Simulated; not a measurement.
Structure data:

```
Yb Hf O
1.0
     4.26780    0.00000    5.27153
    -5.16092    5.21212    0.00536
    -5.16092   -5.21212    0.00536
Yb Hf O
1 7 16
Cartesian
  0.0000 0.0000 0.0000
  -5.1827 -0.0597 0.0099
  -2.9383 -2.6687 0.4743
  -3.0000 2.5705 0.4265
  -3.4020 0.3883 3.0802
  1.7704 0.3876 3.0975
  -5.6295 -2.2177 2.6432
  -0.4570 -2.1942 2.6204
  -4.4506 -3.6888 1.5670
  -4.5536 1.4079 1.4308
  -4.3540 -1.2657 4.1803
  0.6601 -1.1424 4.3273
  -4.0365 -1.0594 1.6283
  -3.9883 4.0433 1.7442
  -4.8580 1.6114 4.0085
  0.0042 1.5193 4.0940
  -6.8447 -0.7117 3.1968
  -1.6341 -0.6764 3.3330
  -2.1943 1.8684 2.3479
  -2.1549 -3.3321 2.4183
  -2.7023 0.9430 5.0507
  2.3102 1.0459 4.9701
  -1.2338 -1.7111 0.7380
  -6.3316 -1.6518 0.6580
```

### Characterise the structure given above.

The structure is one of YbHf7O16. Space group: P1, with no symmetry beyond the lattice. Atoms per cell: 24 (1 Yb, 7 Hf, 16 O). Yb is coordinated by seven O at 2.23 to 2.40 Å. Around each Hf lie seven O at 1.97 to 2.32 Å. Some metal-metal contacts may not be counted. The bonds build a three-dimensional framework.

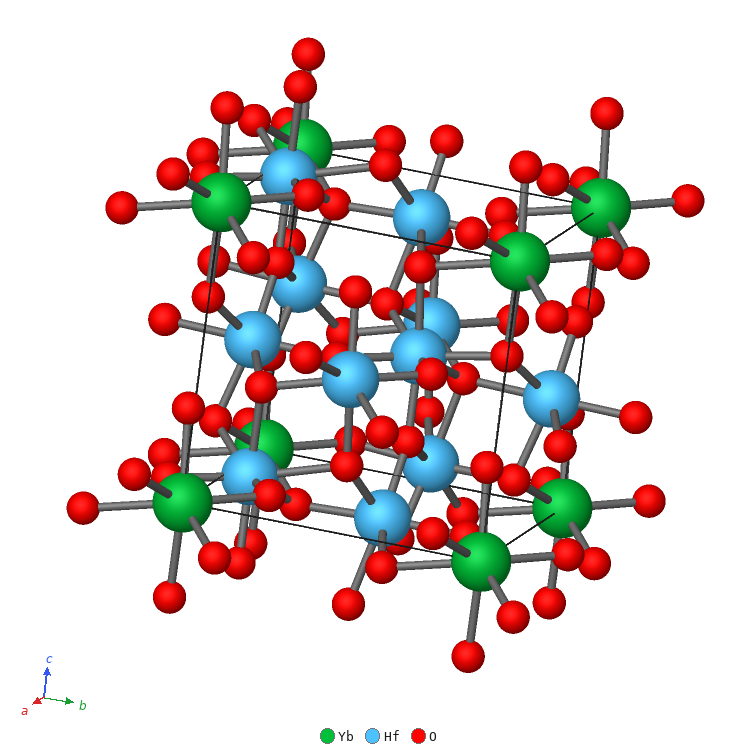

Crystal structure, ball-and-stick style, seen slightly off an axis. The edges of the simulation cell are marked. Some neighbours outside the box are added.

It goes back to a structure listed in the Materials Project, repeated into a supercell with a point defect put in. The atoms were relaxed in a fixed cell with DFT PBE+U, scalar-relativistic, plane waves, PAW.

Cost: the PBE+U relaxation behind this (24 atoms in its input) took 47 s of wall time on 8 threads of Arm Neoverse V1, with a peak memory of 1.5 GiB. Command: `dft run input.yaml --threads 8 --pin off --max-ram 16384MiB --backend cpu --events-out ev --progress --plain --runs-dir out`. The host was shared, and the program was a development build.
